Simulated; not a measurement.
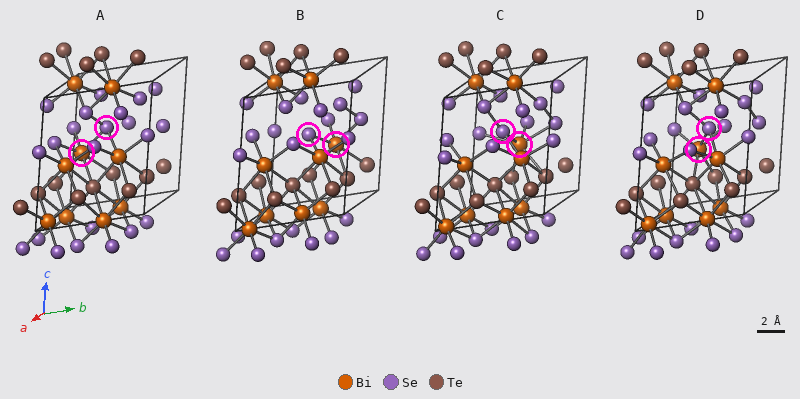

4 geometries from a converged minimum-energy path of a defect cell of composition Bi₇Te₄Se₈ with a Bi vacancy (19 atoms in the cell), shuffled. Style: ball-and-stick. Shown: the simulation cell (origin moved), slightly off an axis. The atoms that move most are ringed. Bonds to atoms that aren't drawn are left out.

All numbers below come from DFT, PAW plane waves, PBE. Run with plane-wave cutoff 420 eV; k-point mesh 2 × 2 × 2; Fermi-Dirac smearing 0.1 eV; 5 movable images; climbing image; force threshold 0.1 eV/Å; iteration limit 40.

### One of them is the converged climbing image. Which?

D. In order along the path, whose images run from 0 to 6: A (image 0, 0.00 eV), D (image 2, +1.19 eV), C (image 4, +0.80 eV), B (image 6, 0.00 eV). A Bi atom travels furthest, 4.14 Å from end to end, along +b, on a path that bends up to 0.31 Å away from the straight line. At the highest image its nearest neighbour (Se) is 2.68 Å away, against 2.72 Å at the start, and the surrounding atoms stand up to 0.59 Å off the mean of their end positions. Breaking: Se–Se (2.38 → 3.37 Å). Forming: Se–Se (3.37 → 2.38 Å).

Limits of the set-up: the cell has an odd number of electrons but was run without spin polarisation; the k-point mesh is coarse for a cell with partly filled bands; the periodic images lie only 8.3 Å apart, so the values are limited by the cell's size.

The run took 6.9 min on 4 threads of AMD EPYC 9R45 96-Core Processor (Zen 5), with other jobs on the host, peak memory 4.9 GiB.
